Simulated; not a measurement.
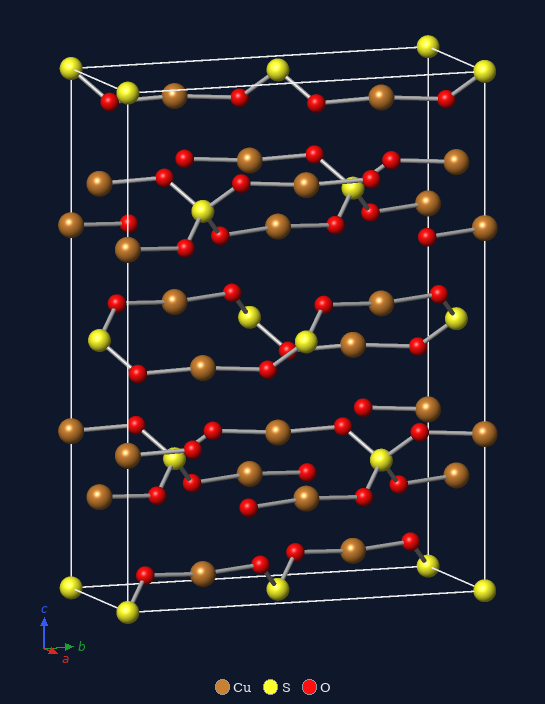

View slightly off an axis, drawn as a ball-and-stick model. The frame is the conventional unit cell; atoms at its boundary are shown with their periodic copies.

Cell parameters: a = 4.606 Å, b = 10.871 Å, c = 15.014 Å, α = 90.00°, β = 90.00°, γ = 90.00°.

The composition is Cu$_{2}$SO$_{4}$.

Question: Lattice type?

Answer: Face-centred orthorhombic.

Question: What is Cu bonded to?

Answer: Two O in a nearly linear arrangement at about 1.9 Å. Some metal-metal contacts may not be counted.

Question: How many neighbours does S have, and of what kind?

Answer: Each S has four O in a tetrahedral arrangement at about 1.5 Å.

Question: What extended units do the bonds make?

Answer: The contacts within bonding distance build Cu2SO4 layers parallel to (001).

Provenance: a structure listed in the Materials Project. Earlier steps of the study may have refined or changed the cell and positions. The program was used for an electronic-structure calculation on it.

Time and hardware: the run behind this (14 atoms in its input) took 2.2 min on one thread of Arm Neoverse V1. Command: `dft run input.yaml --threads 1 --pin off --max-ram 2560MiB --backend cpu --events-out ev --progress --plain --runs-dir out`. The host was shared, so the time is rough. The program was a development build.
